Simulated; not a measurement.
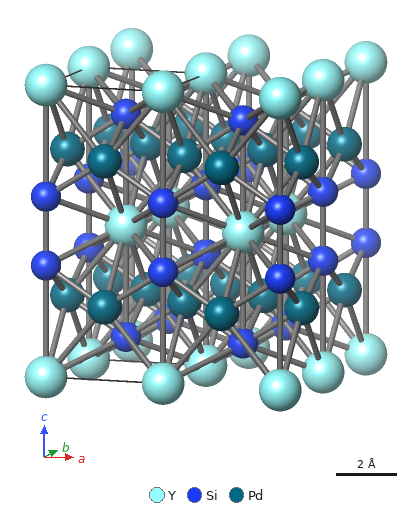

This is the input geometry for a relaxation of crystalline YSi$_{2}$Pd$_{2}$ (built on the database type). A ball-and-stick model of the conventional cell (2 times the calculation's cell), repeated 2 × 2 × 1 with one cell outlined, seen slightly off an axis. Lengths and directions refer to the drawn axes.

Case: structure reported for this formula (I4/mmm, No. 139).

These are results of DFT PBE, scalar-relativistic, plane waves, PAW, not measurements.

The input:
```yaml
crystal:
  lattice:
    - [-2.0883538543, 2.0883538543, 4.9470045953]
    - [2.0883538543, -2.0883538543, 4.9470045953]
    - [2.0883538543, 2.0883538543, -4.9470045953]
  atoms:
    - { symbol: "Y", position: [0.0, 0.0, 0.0] }
    - { symbol: Si, position: [0.3818574826, 0.3818574826, 0.0] }
    - { symbol: Si, position: [0.6181425174, 0.6181425174, 0.0] }
    - { symbol: Pd, position: [0.75, 0.25, 0.5] }
    - { symbol: Pd, position: [0.25, 0.75, 0.5] }
basis:
  ecutwfc: 420
kpoints:
  mp_grid: { grid: [12, 12, 12] }
hamiltonian:
  xc: pbe
scf:
  occupations: { method: gaussian, width: 0.1 }
output:
  forces: true
  stress: true
  eigenvalues: true
relax:
  adjacent_minimum: "off"
  f_tol: 0.01
  max_steps: 80
  cell: { stress_tol: 0.05 }
```

Launched with:
```bash
dft run input.yaml --threads 1 --pin off --max-ram 2560MiB --backend cpu --events-out ev --progress --plain --runs-dir out
```

Q: What does the optimiser find from here?

A: Over 3 accepted moves (4 points after the start) the energy falls by 0.6 meV per atom. Largest force component: 0.094 eV/Å at the start, 0.004 eV/Å at the end. The pressure goes from −0.06 to 0.03 GPa. At 1 point the geometry stayed and the basis and grid were re-selected for the new cell (energy shift of less than 0.05 meV per atom at most each time). The largest moves relative to the cell, 0.013 Å, are those of Si2 and Si3. Si2 goes along +c. Y and Pd stay in place. Cell: a = b 4.177 → 4.155 Å (−0.5 %), c 9.894 → 9.972 Å (+0.8 %). Volume −0.2 %. Near-neighbour distances that change, for instance: Y1–Si2 3.778 → 3.820 Å, Y1–Si2 (another image) 3.176 → 3.161 Å, Y1–Pd4 3.237 → 3.245 Å, Si2–Si3 2.338 → 2.331 Å. The space group stays I4/mmm (No. 139).

Step by step:

| step | E − E(0), meV/atom | largest force component, eV/Å | pressure, GPa | volume, Å³/atom | note |
| --- | --- | --- | --- | --- | --- |
| 0 | 0.00 | 0.0936 | -0.06 | 17.260 |  |
| 1 | -0.59 | 0.0539 | 0.11 | 17.217 |  |
| 2 | -0.63 | 0.0050 | -0.09 | 17.235 |  |
| 3 | -0.64 | 0.0041 | 0.03 | 17.220 |  |
| 4 | -0.63 | 0.0040 | 0.03 | 17.220 | same geometry, new basis |

Timing: the PBE cell relaxation behind this (5 atoms in its input) needed 2.3 min of wall time on one thread of Arm Neoverse V1, with a peak memory of 0.63 GiB. The host was shared, so the time is rough. The program was a development build.
